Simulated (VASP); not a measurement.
# SrCl2 (Fm-3m) in VASP: further runs

Runs on SrCl2. Level: r2SCAN. Tasks: equation of state.

Program: VASP 6.6.1. These are calculated values, not measurements. Logs are shortened: lines on timing, memory, paths and dates and some standing lists are left out, and cuts for length are marked.

### Step 1. Starting point

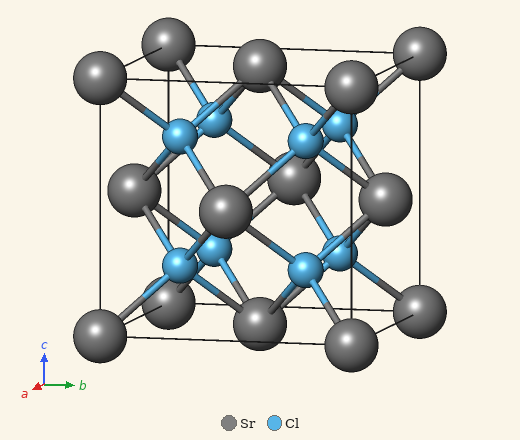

The structure, seen slightly off an axis (strontium grey, chlorine blue).

### Step 2. Equation of state, r2SCAN, 27.44 Å³/atom (a relaxed cell with its volume scaled by 0.96)

Contents of INCAR:

```
PREC = Accurate
ENCUT = 520
EDIFF = 1E-6
ISMEAR = 0
SIGMA = 0.02
LREAL = False
LASPH = True
NELM = 100
ALGO = Normal
ISIF = 2
LWAVE = False
LCHARG = False
METAGGA = R2SCAN
LMIXTAU = True
```

Contents of KPOINTS:

```
regular mesh
0
Gamma
  6 6 6
```

Contents of POSCAR:

```
SrCl2                                   
1.0
   -0.0000000000      3.4527942702      3.4527942702
    3.4527942702     -0.0000000000      3.4527942702
    3.4527942702      3.4527942702      0.0000000000
  Sr              Cl            
     1     2
Direct
     1.0000000000000000    1.0000000000000000    1.0000000000000000
     0.7500000000000000    0.7500000000000000    0.7500000000000000
     0.2500000000000000    0.2500000000000000    0.2500000000000000
```

Potentials or basis: VASP PAW PBE potentials, release 64 (Sr_sv, Cl).

Launch:

```
cat potpaw_PBE.64/Sr_sv/POTCAR potpaw_PBE.64/Cl/POTCAR > POTCAR
mpirun -np 1 vasp_std > vasp.out
```

OUTCAR:

```text
PREC = Accurate
   ENCUT = 520
   EDIFF = 1E-6
   ISMEAR = 0
   LREAL = False
   LASPH = True
   NELM = 100
   ISIF = 2
   METAGGA = R2SCAN

 ion  position               nearest neighbor table
   1  0.000  0.000  0.000-   2 2.99   2 2.99   2 2.99   2 2.99   3 2.99   3 2.99   3 2.99   3 2.99

   2  0.750  0.750  0.750-   1 2.99   1 2.99   1 2.99   1 2.99
   3  0.250  0.250  0.250-   1 2.99   1 2.99   1 2.99   1 2.99

  LATTYP: Found a face centered cubic cell.
 ALAT       =     6.9055885404

  Lattice vectors:

 A1 = (   0.0000000000,   3.4527942702,   3.4527942702)
 A2 = (   3.4527942702,   0.0000000000,   3.4527942702)
 A3 = (   3.4527942702,   3.4527942702,   0.0000000000)

Analysis of symmetry for initial positions (statically):
=====================================================================
 Subroutine PRICEL returns:
 Original cell was already a primitive cell.

 Routine SETGRP: Setting up the symmetry group for a
 face centered cubic supercell.

 Subroutine GETGRP returns: Found 48 space group operations
 (whereof 48 operations were pure point group operations)
 out of a pool of 48 trial point group operations.

The static configuration has the point symmetry O_h .

Analysis of symmetry for dynamics (positions and initial velocities):
=====================================================================
 Subroutine PRICEL returns:
 Original cell was already a primitive cell.

 Routine SETGRP: Setting up the symmetry group for a
 face centered cubic supercell.

 Subroutine GETGRP returns: Found 48 space group operations
 (whereof 48 operations were pure point group operations)
 out of a pool of 48 trial point group operations.

The dynamic configuration has the point symmetry O_h .

 Subroutine INISYM returns: Found 48 space group operations
 (whereof 48 operations are pure point group operations),
 and found     1 'primitive' translations

----------------------------------------------------------------------------------------

                                     Primitive cell

  volume of cell :      82.3270

  direct lattice vectors                    reciprocal lattice vectors
     0.000000000  3.452794270  3.452794270    -0.144810250  0.144810250  0.144810250
     3.452794270  0.000000000  3.452794270     0.144810250 -0.144810250  0.144810250
     3.452794270  3.452794270  0.000000000     0.144810250  0.144810250 -0.144810250

  length of vectors
     4.882988485  4.882988485  4.882988485     0.250818710  0.250818710  0.250818710

  position of ions in fractional coordinates (direct lattice)
     0.000000000  0.000000000  0.000000000
     0.750000000  0.750000000  0.750000000
     0.250000000  0.250000000  0.250000000

  ion indices of the primitive-cell ions
   primitive index   ion index
                 1           1
                 2           2
                 3           3

----------------------------------------------------------------------------------------

 KPOINTS: regular mesh

Automatic generation of k-mesh.
 Grid dimensions read from file:
 generate k-points for:    6    6    6

 Generating k-lattice:

  Cartesian coordinates                     Fractional coordinates (reciprocal lattice)
    -0.024135042  0.024135042  0.024135042     0.166666667  0.000000000  0.000000000
     0.024135042 -0.024135042  0.024135042     0.000000000  0.166666667  0.000000000
     0.024135042  0.024135042 -0.024135042     0.000000000  0.000000000  0.166666667

  Length of vectors
     0.041803118  0.041803118  0.041803118

  Shift w.r.t. Gamma in fractional coordinates (k-lattice)
     0.000000000  0.000000000  0.000000000

 Subroutine IBZKPT returns following result:
 ===========================================

 Found     16 irreducible k-points:

 Following reciprocal coordinates:
            Coordinates               Weight
  0.000000  0.000000  0.000000      1.000000
  0.166667  0.000000  0.000000      8.000000
  0.333333  0.000000  0.000000      8.000000
  0.500000  0.000000  0.000000      4.000000
  0.166667  0.166667  0.000000      6.000000
  0.333333  0.166667  0.000000     24.000000
[... 8 lines left out ...]
 -0.333333  0.333333  0.166667     24.000000
 -0.333333  0.500000  0.166667     12.000000
   k-points           NKPTS =     16   k-points in BZ     NKDIM =     16   number of bands    NBANDS=     16
   number of dos      NEDOS =    301   number of ions     NIONS =      3
   total plane-waves  NPLWV =  46656
   dimension x,y,z NGX =    36 NGY =   36 NGZ =   36
   dimension x,y,z NGXF=    72 NGYF=   72 NGZF=   72
   ions per type =               1   2
   NGX,Y,Z   is equivalent  to a cutoff of  12.26, 12.26, 12.26 a.u.
   NGXF,Y,Z  is equivalent  to a cutoff of  24.51, 24.51, 24.51 a.u.
 SYSTEM =  unknown system
   PREC   = accura    normal or accurate (medium, high low for compatibility)
   ISTART =      0    job   : 0-new  1-cont  2-samecut
   ICHARG =      2    charge: 1-file 2-atom 10-const
   ISPIN  =      1    spin polarized calculation?
   LNONCOLLINEAR =      F non collinear calculations
   LSORBIT =      F    spin-orbit coupling
   LASPH  =      T    aspherical Exc in radial PAW
   ENCUT  =  520.0 eV  38.22 Ry    6.18 a.u.   9.08  9.08  9.08*2*pi/ulx,y,z
   NELM   =    100;   NELMIN=  2; NELMDL= -5     # of ELM steps
   EDIFF  = 0.1E-05   stopping-criterion for ELM
   LREAL  =      F    real-space projection
   EDIFFG = 0.1E-04   stopping-criterion for IOM
   NSW    =      0    number of steps for IOM
   IBRION =     -1    ionic relax: 0-MD 1-quasi-New 2-CG
   NFREE  =      0    steps in history (QN), initial steepest desc. (CG)
   ISIF   =      2    stress and relaxation
   ISYM   =      2    0-nonsym 1-usesym 2-fastsym
   POTIM  = 0.5000    time-step for ionic-motion
   TEBEG  =    0.0;   TEEND  =   0.0 temperature during run
   PSTRESS=    0.0 pullay stress
   NELECT =      24.0000    total number of electrons
   NUPDOWN=      -1.0000    fix difference up-down
   EMIN   =  10.00;   EMAX   =-10.00  energy-range for DOS
   EFERMI =   0.00;   METHOD = LEGACY
   ISMEAR =     0;   SIGMA  =   0.02  broadening in eV -4-tet -1-fermi 0-gaus
   EFERMI_NEDOS =   21; number of points for ismear=-14 and -15
   IALGO  =     38    algorithm
   IMIX   =      4    mixing-type and parameters
     AMIX     =   0.40;   BMIX     =  1.00
[... 53 lines left out ...]
      4     -15.2529      2.00000
      5     -13.8082      2.00000
      6     -13.1233      2.00000
[... 8 lines left out ...]
     15       6.8804      0.00000
     16       8.7130      0.00000

 k-point     3 :       0.3333    0.0000    0.0000
  band No.  band energies     occupation
      1     -33.8620      2.00000
      2     -15.5561      2.00000
      3     -15.2609      2.00000
      4     -15.2609      2.00000
      5     -13.5764      2.00000
      6     -13.1539      2.00000
[... 8 lines left out ...]
     15       7.4090      0.00000
     16       8.9314      0.00000

 k-point     4 :       0.5000    0.0000    0.0000
  band No.  band energies     occupation
      1     -33.8610      2.00000
      2     -15.6261      2.00000
      3     -15.2649      2.00000
      4     -15.2649      2.00000
      5     -13.5646      2.00000
      6     -13.0797      2.00000
[... 8 lines left out ...]
     15       8.2571      0.00000
     16       8.3472      0.00000

 k-point     5 :       0.1667    0.1667    0.0000
  band No.  band energies     occupation
      1     -33.8637      2.00000
      2     -15.4066      2.00000
      3     -15.2584      2.00000
      4     -15.2584      2.00000
      5     -13.7378      2.00000
      6     -13.1510      2.00000
[... 8 lines left out ...]
     15       6.9334      0.00000
     16       9.0236      0.00000

 k-point     6 :       0.3333    0.1667    0.0000
  band No.  band energies     occupation
      1     -33.8620      2.00000
      2     -15.5370      2.00000
      3     -15.2888      2.00000
      4     -15.2673      2.00000
      5     -13.4901      2.00000
      6     -13.2223      2.00000
[... 8 lines left out ...]
     15       7.4950      0.00000
     16       8.9174      0.00000

 k-point     7 :       0.5000    0.1667    0.0000
  band No.  band energies     occupation
      1     -33.8606      2.00000
      2     -15.5960      2.00000
      3     -15.3436      2.00000
      4     -15.2705      2.00000
      5     -13.4453      2.00000
      6     -13.1366      2.00000
[... 8 lines left out ...]
     15       8.1563      0.00000
     16       8.6220      0.00000

 k-point     8 :      -0.3333    0.1667    0.0000
  band No.  band energies     occupation
      1     -33.8610      2.00000
      2     -15.5667      2.00000
      3     -15.3529      2.00000
      4     -15.2650      2.00000
      5     -13.4410      2.00000
      6     -13.1710      2.00000
[... 8 lines left out ...]
     15       7.9301      0.00000
     16       8.7866      0.00000

 k-point     9 :      -0.1667    0.1667    0.0000
  band No.  band energies     occupation
      1     -33.8627      2.00000
      2     -15.4776      2.00000
      3     -15.2957      2.00000
      4     -15.2561      2.00000
      5     -13.5879      2.00000
      6     -13.1930      2.00000
[... 8 lines left out ...]
     15       7.2223      0.00000
     16       8.8188      0.00000

 k-point    10 :       0.3333    0.3333    0.0000
  band No.  band energies     occupation
      1     -33.8610      2.00000
      2     -15.6251      2.00000
      3     -15.2777      2.00000
      4     -15.2777      2.00000
      5     -13.3206      2.00000
      6     -13.2915      2.00000
[... 8 lines left out ...]
     15       8.2151      0.00000
     16       8.7025      0.00000

 k-point    11 :       0.5000    0.3333    0.0000
  band No.  band energies     occupation
      1     -33.8600      2.00000
      2     -15.6475      2.00000
      3     -15.3433      2.00000
      4     -15.2817      2.00000
      5     -13.3449      2.00000
      6     -13.1591      2.00000
[... 8 lines left out ...]
     15       8.1036      0.00000
     16       8.3466      0.00000

 k-point    12 :      -0.3333    0.3333    0.0000
  band No.  band energies     occupation
      1     -33.8600      2.00000
      2     -15.5389      2.00000
      3     -15.4729      2.00000
      4     -15.2754      2.00000
      5     -13.3038      2.00000
      6     -13.1867      2.00000
[... 8 lines left out ...]
     15       7.9943      0.00000
     16       8.4374      0.00000

 k-point    13 :       0.5000    0.5000    0.0000
  band No.  band energies     occupation
      1     -33.8596      2.00000
      2     -15.7098      2.00000
      3     -15.2873      2.00000
      4     -15.2873      2.00000
      5     -13.4009      2.00000
      6     -13.0838      2.00000
[... 8 lines left out ...]
     15       8.2800      0.00000
     16       8.7827      0.00000

 k-point    14 :       0.5000    0.3333    0.1667
  band No.  band energies     occupation
      1     -33.8606      2.00000
      2     -15.5778      2.00000
      3     -15.3703      2.00000
      4     -15.2743      2.00000
      5     -13.2959      2.00000
      6     -13.2708      2.00000
[... 8 lines left out ...]
     15       8.0126      0.00000
     16       8.5666      0.00000

 k-point    15 :      -0.3333    0.3333    0.1667
  band No.  band energies     occupation
      1     -33.8600      2.00000
      2     -15.5470      2.00000
      3     -15.4606      2.00000
      4     -15.2797      2.00000
      5     -13.3028      2.00000
      6     -13.1875      2.00000
[... 8 lines left out ...]
     15       8.1242      0.00000
     16       8.2707      0.00000

 k-point    16 :      -0.3333    0.5000    0.1667
  band No.  band energies     occupation
      1     -33.8596      2.00000
      2     -15.6166      2.00000
      3     -15.4076      2.00000
      4     -15.2876      2.00000
      5     -13.3070      2.00000
      6     -13.1506      2.00000
[... 8 lines left out ...]
     15       7.9089      0.00000
     16       8.2137      0.00000

------------------------ aborting loop because EDIFF is reached ----------------------------------------

  FORCE on cell =-STRESS in cart. coord.  units (eV):
  Direction    XX          YY          ZZ          XY          YZ          ZX
  --------------------------------------------------------------------------------------
  -------------------------------------------------------------------------------------
  Total        0.8433784      0.8433784      0.8433784     -0.0000000     -0.0000000      0.0000000
  in kB       16.4131135     16.4131135     16.4131135     -0.0000000     -0.0000000      0.0000000
  external PRESSURE =      16.4131135 kB  Pullay stress =       0.0000000 kB

 VOLUME and BASIS-vectors are now :
 -----------------------------------------------------------------------------
  energy-cutoff  :      520.00
  volume of cell :       82.33
      direct lattice vectors                 reciprocal lattice vectors
     0.000000000  3.452794270  3.452794270    -0.144810250  0.144810250  0.144810250
     3.452794270  0.000000000  3.452794270     0.144810250 -0.144810250  0.144810250
     3.452794270  3.452794270  0.000000000     0.144810250  0.144810250 -0.144810250

 POSITION                                       TOTAL-FORCE (eV/Angst)
 -----------------------------------------------------------------------------------
      0.00000      0.00000      0.00000         0.000000     -0.000000      0.000000
      5.17919      5.17919      5.17919        -0.000000      0.000000     -0.000000
      1.72640      1.72640      1.72640         0.000000      0.000000      0.000000
 -----------------------------------------------------------------------------------
    total drift:                                0.000000      0.000000      0.000000

  FREE ENERGIE OF THE ION-ELECTRON SYSTEM (eV)
  ---------------------------------------------------
  free  energy   TOTEN  =       -35.6792159611 eV

  energy  without entropy=      -35.6792159611  energy(sigma->0) =      -35.67921596
```

Run time: 51 s. Hardware: 1 thread of Intel Xeon 6975P-C (Granite Rapids), shared host; peak memory 0.22 GiB.

Results:

* Free energy: -35.6792 eV
* Pressure: 1.6 GPa
* Band gap on the k mesh: 5.97 eV, direct

Caveat: the PAW data sets were made with another functional, which shifts forces and pressure a little.

### Step 3. Equation of state, r2SCAN, 28.01 Å³/atom (a relaxed cell with its volume scaled by 0.98)

INCAR is that of step 2.

KPOINTS is that of step 2.

Contents of POSCAR:

```
SrCl2                                   
1.0
   -0.0000000000      3.4766073970      3.4766073970
    3.4766073970     -0.0000000000      3.4766073970
    3.4766073970      3.4766073970      0.0000000000
  Sr              Cl            
     1     2
Direct
     1.0000000000000000    1.0000000000000000    1.0000000000000000
     0.7500000000000000    0.7500000000000000    0.7500000000000000
     0.2500000000000000    0.2500000000000000    0.2500000000000000
```

Potentials or basis: VASP PAW PBE potentials, release 64 (Sr_sv, Cl).

Launch:

```
cat potpaw_PBE.64/Sr_sv/POTCAR potpaw_PBE.64/Cl/POTCAR > POTCAR
mpirun -np 1 vasp_std > vasp.out
```

Wall time 66 s (1 thread of Intel Xeon 6975P-C (Granite Rapids), shared host); peak memory 0.26 GiB.

It converged, with:

* Free energy: -35.6927 eV
* Pressure: 0.8 GPa
* Band gap on the k mesh: 5.99 eV, direct

Caveat: the PAW data sets were made with another functional, which shifts forces and pressure a little.

### Step 4. Equation of state, r2SCAN, 28.59 Å³/atom

INCAR is that of step 3.

KPOINTS is that of step 3.

Contents of POSCAR:

```
SrCl2                                   
1.0
   -0.0000000000      3.5000987001      3.5000987001
    3.5000987001     -0.0000000000      3.5000987001
    3.5000987001      3.5000987001      0.0000000000
  Sr              Cl            
     1     2
Direct
     1.0000000000000000    1.0000000000000000    1.0000000000000000
     0.7500000000000000    0.7500000000000000    0.7500000000000000
     0.2500000000000000    0.2500000000000000    0.2500000000000000
```

Launch:

```
cat potpaw_PBE.64/Sr_sv/POTCAR potpaw_PBE.64/Cl/POTCAR > POTCAR
mpirun -np 1 vasp_std > vasp.out
```

Wall time 64 s (1 thread of Intel Xeon 6975P-C (Granite Rapids), shared host); peak memory 0.26 GiB.

Results (log left out):

- Free energy: -35.6971 eV
- Pressure: 0.0 GPa
- Band gap on the k mesh: 5.93 eV, indirect (least direct gap 6.00 eV)

Caveat: the PAW data sets were made with another functional, which shifts forces and pressure a little.

### Step 5. Equation of state, r2SCAN, 29.16 Å³/atom (a relaxed cell with its volume scaled by 1.02)

INCAR is that of step 4.

KPOINTS is that of step 4.

Contents of POSCAR:

```
SrCl2                                   
1.0
   -0.0000000000      3.5232788373      3.5232788373
    3.5232788373     -0.0000000000      3.5232788373
    3.5232788373      3.5232788373      0.0000000000
  Sr              Cl            
     1     2
Direct
     1.0000000000000000    1.0000000000000000    1.0000000000000000
     0.7500000000000000    0.7500000000000000    0.7500000000000000
     0.2500000000000000    0.2500000000000000    0.2500000000000000
```

Launch:

```
cat potpaw_PBE.64/Sr_sv/POTCAR potpaw_PBE.64/Cl/POTCAR > POTCAR
mpirun -np 1 vasp_std > vasp.out
```

It took 67 s on 1 thread of Intel Xeon 6975P-C (Granite Rapids), shared host; peak memory 0.26 GiB.

The run converged. Its results:

| Property | Result |
| --- | --- |
| Free energy | -35.6935 eV |
| Pressure | -0.7 GPa |
| Band gap on the k mesh | 5.86 eV, indirect (least direct gap 6.00 eV) |

Caveat: the PAW data sets were made with another functional, which shifts forces and pressure a little.

### Step 6. Equation of state, r2SCAN, 29.73 Å³/atom (a relaxed cell with its volume scaled by 1.04)

INCAR is that of step 5.

KPOINTS is that of step 5.

Contents of POSCAR:

```
SrCl2                                   
1.0
   -0.0000000000      3.5461579123      3.5461579123
    3.5461579123     -0.0000000000      3.5461579123
    3.5461579123      3.5461579123      0.0000000000
  Sr              Cl            
     1     2
Direct
     1.0000000000000000    1.0000000000000000    1.0000000000000000
     0.7500000000000000    0.7500000000000000    0.7500000000000000
     0.2500000000000000    0.2500000000000000    0.2500000000000000
```

Potentials or basis: VASP PAW PBE potentials, release 64 (Sr_sv, Cl).

Launch:

```
cat potpaw_PBE.64/Sr_sv/POTCAR potpaw_PBE.64/Cl/POTCAR > POTCAR
mpirun -np 1 vasp_std > vasp.out
```

It took 68 s on 1 thread of Intel Xeon 6975P-C (Granite Rapids), shared host; peak memory 0.26 GiB.

Results (log left out):

| Quantity | Value |
| --- | --- |
| Free energy | -35.6826 eV |
| Pressure | -1.4 GPa |
| Band gap on the k mesh | 5.78 eV, indirect (least direct gap 6.01 eV) |

Caveat: the PAW data sets were made with another functional, which shifts forces and pressure a little.

### Step 7. Equation of state, r2SCAN

Potentials or basis: VASP PAW PBE potentials, release 64 (Sr_sv, Cl).

No new run: the results of the series are fitted here.

Results:

```yaml
Equilibrium_volume: 28.60 Å³/atom
Bulk_modulus: 38 GPa
Pressure_derivative_of_the_bulk_modulus: "4.3 (rough: it moves with the points fitted)"
```

Energy against volume, from the lowest point:
| volume (Å³/atom) | energy (meV/atom) |
| --- | --- |
| 27.442 | 5.95 |
| 28.014 | 1.47 |
| 28.586 | 0.00 |
| 29.157 | 1.20 |
| 29.729 | 4.84 |

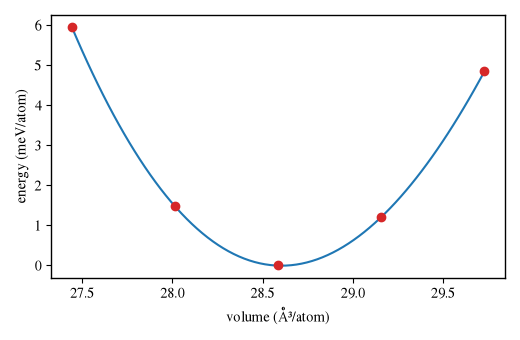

E(V) and its fit.

Caveat: the PAW data sets were made with another functional, which shifts forces and pressure a little.
